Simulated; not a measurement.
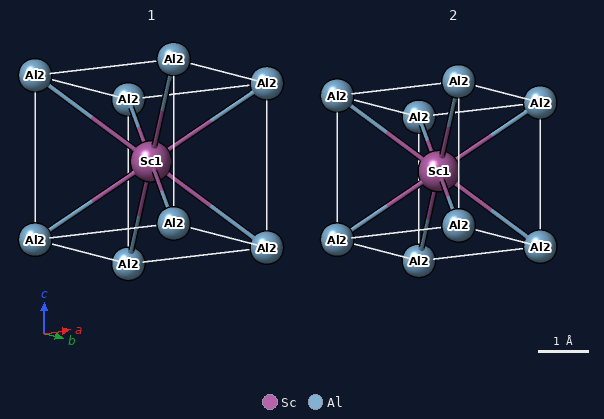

Two geometries of crystalline ScAl (set up in Pm-3m), drawn at one scale. One is the start of a relaxation, the other its converged end. The picture is a ball-and-stick view of the cell of the calculation, seen from a free direction.

All numbers below come from DFT r2SCAN, scalar-relativistic, plane waves, PAW. Settings: plane-wave cutoff 500 eV; k-point mesh 1 × 1 × 1; occupations gaussian; smearing width 0.1 eV; no spin polarisation; cell and atoms relaxed; force threshold 0.01 eV/Å; at most 60 steps.

> Which geometry has the lower energy?

Structure 2 is the relaxed one. Case: relaxed kmesh: [1, 1, 1] Gamma-centred. No atom moves by more than 0.005 Å relative to the cell. Cell: a = b = c 3.370 → 2.955 Å (−12.3 %). Volume −32.6 %. Some distances before and after: Sc1–Sc1 3.370 → 2.955 Å, Sc1–Al2 2.919 → 2.559 Å. The space group stays Pm-3m (No. 221). The energy falls by 845 meV per atom in 5 accepted moves (6 points after the start). All forces vanish by symmetry, so only the cell relaxes. The pressure goes from −30.97 to −0.04 GPa. At 1 point the geometry stayed and the basis and grid were re-selected for the new cell (energy shift of 1.1 meV per atom at most each time). The run took 14 s on 1 thread of Intel(R) Xeon(R) Processor @ 2.50GHz (Skylake/Cascade Lake) (shared host), peak memory 0.37 GiB.

Limits of the set-up: the k-point mesh may be coarse for a cell with partly filled bands.
